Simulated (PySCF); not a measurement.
# C$_{4}$H$_{6}$ (charge +1): single-point calculation

The run: single-point calculation of C$_{4}$H$_{6}$, charge +1, multiplicity 2. Method and program: BHLYP/cc-pVDZ, UKS (PySCF 2.14.0).

The geometry is that of the parent species in another charge or spin state. The geometry comes from this level: PBE0-D4/def2-TZVP.

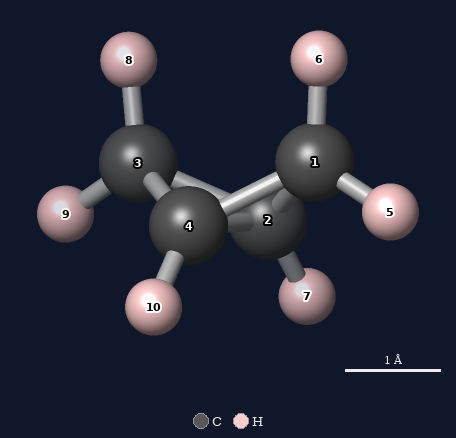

Fig. 1: The structure as given in the input (ball-and-stick view, seen at a tilt; atoms are numbered from 1 in the order of the input). Bond lengths as drawn: C–C 1.48 to 1.49 Å and C–H 1.08 to 1.09 Å.

Key numbers

- outcome: converged
- total energy: −155.515998 hartree
- basis functions: 86
- ⟨S²⟩: 0.764
- hardware: 1 thread of Arm Neoverse V2, 24 GiB of memory available, shared host
- wall time: 33 s
- peak memory: 0.45 GiB

Notes

Also noted for this run: dipole of an ion depends on the origin; the logged alpha LUMO, the gap or both are in doubt.

The input (run.py)
```python
from pyscf import gto, dft

molecule = gto.M(
    atom='''
C     -0.500360     0.926240    -0.506260
C     -0.480080    -0.553570    -0.339790
C      0.234320    -0.614330     0.965540
C      0.762290     0.222750    -0.147350
H     -0.581140     1.306650    -1.520300
H     -0.999060     1.537560     0.247130
H     -0.700790    -1.335320    -1.047900
H     -0.206710    -0.123920     1.834450
H      0.771970    -1.530770     1.190450
H      1.699560     0.164700    -0.675970
''',
    spin=1,
    charge=1,
    basis='cc-pvdz',
    max_memory=1860,
    verbose=4,
)

mf = dft.UKS(molecule, xc='bhandhlyp')
mf.conv_tol = 1e-10
mf.grids.level = 5
mf.kernel()
if not mf.converged:
    mf = mf.newton().run(mf.mo_coeff, mf.mo_occ)

e_final = mf.e_tot
print('Final energy', e_final)
```

Command:
```bash
OMP_NUM_THREADS=1 python run.py
```

Log
```
PySCF version 2.14.0

[INPUT] num. atoms = 10
[INPUT] num. electrons = 29
[INPUT] charge = 1
[INPUT] spin (= nelec alpha-beta = 2S) = 1
[INPUT] symmetry False subgroup None
[INPUT] Mole.unit = angstrom
[INPUT] Symbol           X                Y                Z      unit          X                Y                Z       unit  Magmom
[INPUT]  1 C     -0.500360000000   0.926240000000  -0.506260000000 AA   -0.945543363687   1.750339925617  -0.956692747822 Bohr   0.0
[INPUT]  2 C     -0.480080000000  -0.553570000000  -0.339790000000 AA   -0.907219717881  -1.046095690775  -0.642110039866 Bohr   0.0
[INPUT]  3 C      0.234320000000  -0.614330000000   0.965540000000 AA    0.442800625508  -1.160915450104   1.824606162313 Bohr   0.0
[INPUT]  4 C      0.762290000000   0.222750000000  -0.147350000000 AA    1.440519327495   0.420936494247  -0.278451144455 Bohr   0.0
[INPUT]  5 H     -0.581140000000   1.306650000000  -1.520300000000 AA   -1.098195440030   2.469210640663  -2.872950627176 Bohr   0.0
[INPUT]  6 H     -0.999060000000   1.537560000000   0.247130000000 AA   -1.887949782008   2.905567300086   0.467008017164 Bohr   0.0
[INPUT]  7 H     -0.700790000000  -1.335320000000  -1.047900000000 AA   -1.324301170834  -2.523389088654  -1.980244005932 Bohr   0.0
[INPUT]  8 H     -0.206710000000  -0.123920000000   1.834450000000 AA   -0.390625287209  -0.234174861356   3.466608089208 Bohr   0.0
[INPUT]  9 H      0.771970000000  -1.530770000000   1.190450000000 AA    1.458811876380  -2.892736059700   2.249624464988 Bohr   0.0
[INPUT] 10 H      1.699560000000   0.164700000000  -0.675970000000 AA    3.211702932266   0.311237892716  -1.277398168422 Bohr   0.0

nuclear repulsion = 116.967317465134
number of shells = 38
number of NR pGTOs = 146
number of NR cGTOs = 86
basis = cc-pvdz
ecp = {}

******** <class 'pyscf.dft.uks.UKS'> ********
method = UKS
initial guess = minao
damping factor = 0
level_shift factor = 0
DIIS = <class 'pyscf.scf.diis.CDIIS'>
diis_start_cycle = 1
diis_space = 8
diis_damp = 0
SCF conv_tol = 1e-10
SCF conv_tol_grad = None
SCF max_cycles = 50
direct_scf = True
direct_scf_tol = 1e-13
number electrons alpha = 15  beta = 14
XC library pyscf.dft.libxc version 7.0.0
    S. Lehtola, C. Steigemann, M. J.T. Oliveira, and M. A.L. Marques.,  SoftwareX 7, 1–5 (2018)
XC functionals = bhandhlyp
    Defined through Gaussian implementation.
radial grids:
    Treutler-Ahlrichs [JCP 102, 346 (1995); DOI:10.1063/1.469408] (M4) radial grids

becke partition: Becke, JCP 88, 2547 (1988); DOI:10.1063/1.454033
pruning grids: <function nwchem_prune>
grids dens level: 5
symmetrized grids: False
atomic radii adjust function: <function treutler_atomic_radii_adjust>
small_rho_cutoff = 0
Set gradient conv threshold to 1e-05
tot grids = 313152
init E= -156.786519885287
  alpha nocc = 15  HOMO = -0.274754057768453  LUMO = 0.0541327437154711
  beta  nocc = 14  HOMO = -0.361256232379366  LUMO = -0.274754057768452

WARN: HOMO -0.274754057768453 >= LUMO -0.274754057768452

cycle= 1 E= -155.478613267158  delta_E= 1.31  |g|= 0.226  |ddm|= 2.04
  alpha nocc = 15  HOMO = -0.642553779174178  LUMO = -0.125056070827898
  beta  nocc = 14  HOMO = -0.676789463866829  LUMO = -0.442390060018338
  HOMO = -0.642553779174  LUMO = -0.442390060018  gap/eV = 5.44673
cycle= 2 E= -155.49956337138  delta_E= -0.021  |g|= 0.174  |ddm|= 0.399
  alpha nocc = 15  HOMO = -0.594698530765905  LUMO = -0.0916051261397426
  beta  nocc = 14  HOMO = -0.629959059959583  LUMO = -0.383269777403499
  HOMO = -0.594698530766  LUMO = -0.383269777403  gap/eV = 5.75327
cycle= 3 E= -155.51496366548  delta_E= -0.0154  |g|= 0.0338  |ddm|= 0.141
  alpha nocc = 15  HOMO = -0.597138169392547  LUMO = -0.0902625249723679
  beta  nocc = 14  HOMO = -0.629451408864588  LUMO = -0.377672740804379
  HOMO = -0.597138169393  LUMO = -0.377672740804  gap/eV = 5.97196
cycle= 4 E= -155.515825133634  delta_E= -0.000861  |g|= 0.0108  |ddm|= 0.0429
  alpha nocc = 15  HOMO = -0.600120989221551  LUMO = -0.0906380429635663
  beta  nocc = 14  HOMO = -0.632877144270659  LUMO = -0.378276633172686
  HOMO = -0.600120989222  LUMO = -0.378276633173  gap/eV = 6.03669
cycle= 5 E= -155.515941912625  delta_E= -0.000117  |g|= 0.00524  |ddm|= 0.0131
  alpha nocc = 15  HOMO = -0.600887600955348  LUMO = -0.0907076474256634
  beta  nocc = 14  HOMO = -0.632738444288912  LUMO = -0.37713487091489
  HOMO = -0.600887600955  LUMO = -0.377134870915  gap/eV = 6.08862
cycle= 6 E= -155.515991118876  delta_E= -4.92e-05  |g|= 0.00166  |ddm|= 0.0109
  alpha nocc = 15  HOMO = -0.601157443626414  LUMO = -0.0907034311089845
  beta  nocc = 14  HOMO = -0.632966756744715  LUMO = -0.37672484557257
  HOMO = -0.601157443626  LUMO = -0.376724845573  gap/eV = 6.10712
cycle= 7 E= -155.515997969856  delta_E= -6.85e-06  |g|= 0.000362  |ddm|= 0.0057
  alpha nocc = 15  HOMO = -0.601145161222667  LUMO = -0.0906951795288968
  beta  nocc = 14  HOMO = -0.632956304313372  LUMO = -0.376723618469837
  HOMO = -0.601145161223  LUMO = -0.37672361847  gap/eV = 6.10682
cycle= 8 E= -155.515998211626  delta_E= -2.42e-07  |g|= 0.000112  |ddm|= 0.00105
  alpha nocc = 15  HOMO = -0.601142874066753  LUMO = -0.0906860586106117
  beta  nocc = 14  HOMO = -0.632950739438244  LUMO = -0.376736701218651
  HOMO = -0.601142874067  LUMO = -0.376736701219  gap/eV = 6.10640
cycle= 9 E= -155.515998232121  delta_E= -2.05e-08  |g|= 3.76e-05  |ddm|= 0.000249
  alpha nocc = 15  HOMO = -0.60114086822935  LUMO = -0.0906879536069454
  beta  nocc = 14  HOMO = -0.632950558593254  LUMO = -0.376737531094147
  HOMO = -0.601140868229  LUMO = -0.376737531094  gap/eV = 6.10633
cycle= 10 E= -155.515998234539  delta_E= -2.42e-09  |g|= 1.16e-05  |ddm|= 8.04e-05
  alpha nocc = 15  HOMO = -0.60114256071815  LUMO = -0.0906875225633823
  beta  nocc = 14  HOMO = -0.632951346289323  LUMO = -0.376738218671065
  HOMO = -0.601142560718  LUMO = -0.376738218671  gap/eV = 6.10635
cycle= 11 E= -155.51599823481  delta_E= -2.71e-10  |g|= 3.44e-06  |ddm|= 2.97e-05
  alpha nocc = 15  HOMO = -0.601141946133177  LUMO = -0.0906874186904587
  beta  nocc = 14  HOMO = -0.632950808230669  LUMO = -0.376737610509728
  HOMO = -0.601141946133  LUMO = -0.37673761051  gap/eV = 6.10635
cycle= 12 E= -155.515998234828  delta_E= -1.83e-11  |g|= 2.03e-06  |ddm|= 8.43e-06
  alpha nocc = 15  HOMO = -0.601142499699859  LUMO = -0.0906876233781673
  beta  nocc = 14  HOMO = -0.632951395255088  LUMO = -0.37673819726755
  HOMO = -0.6011424997  LUMO = -0.376738197268  gap/eV = 6.10635
```

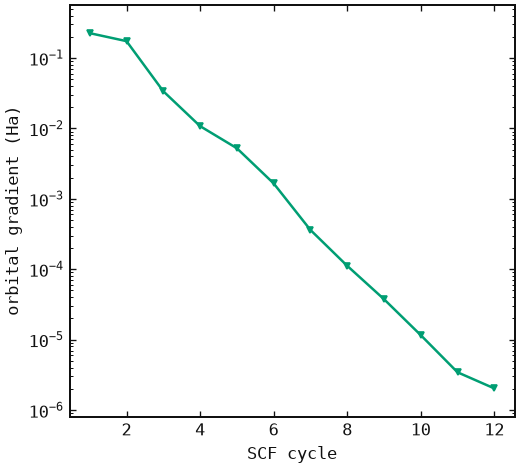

Fig. 2: Convergence of the self-consistent field: orbital gradient against the SCF cycle. The residual falls at every step.

```
Extra cycle  E= -155.515998234832  delta_E= -3.18e-12  |g|= 1.91e-06  |ddm|= 3.02e-06
converged SCF energy = -155.515998234832  <S^2> = 0.76415605  2S+1 = 2.0141063
Final energy -155.51599823483156
```
